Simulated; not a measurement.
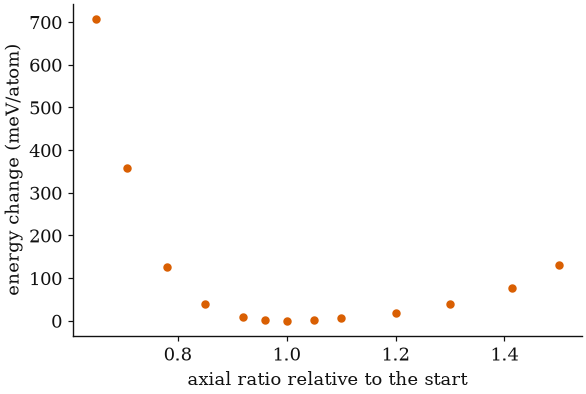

Computed with an electronic-structure code: deformation of a crystal at fixed volume, lengths along the axis scaled against those across it, fractional coordinates fixed, by plane-wave density functional theory with PAW datasets, free energies less that of the undisturbed cell; scalar-relativistic. Level: r2SCAN, no spin polarisation.

- wave cutoff: 500 eV
- k mesh: 18×18×18
- occupations: Gaussian
- smearing width: 0.15 eV
- k shift: (0, 0, 0) (mesh steps)
- start: as given
- path: tetragonal
- axis direction: (0, 0, 1) (Cartesian unit vector)

Structure:
```yaml
crystal:
  lattice:
    - [2.88600, 0.00000, 0.00000]
    - [0.00000, 2.88600, 0.00000]
    - [0.00000, 0.00000, 2.88600]
  atoms:
    - { symbol: Ga, position: [0.00000, 0.00000, 0.00000] }
    - { symbol: Ni, position: [0.50000, 0.50000, 0.50000] }
```

**Figure.** Energy change against relative axial ratio for GaNi, space group Pm-3m (No. 221).

The energy change is 708 meV/atom at relative axial ratio 0.650 and 131 meV/atom at 1.500; the lowest computed point is at relative axial ratio 1.000 (0 meV/atom), and no other minimum shows.

Keep in mind: no spin polarisation, a magnetic state may lie lower; reference crystal is not relaxed.

Run times: 13 of the runs behind this (r2SCAN single point; inputs of 2 atoms) took 8.1 to 20 s of wall time each (median 16 s), on one thread of Intel Xeon 6975P-C (Granite Rapids). Launch command: `dft run input.yaml --threads 1 --pin off --max-ram 2560MiB --backend cpu --events-out ev --progress --plain --runs-dir out`. The hosts were shared with other jobs. The program was a development build.
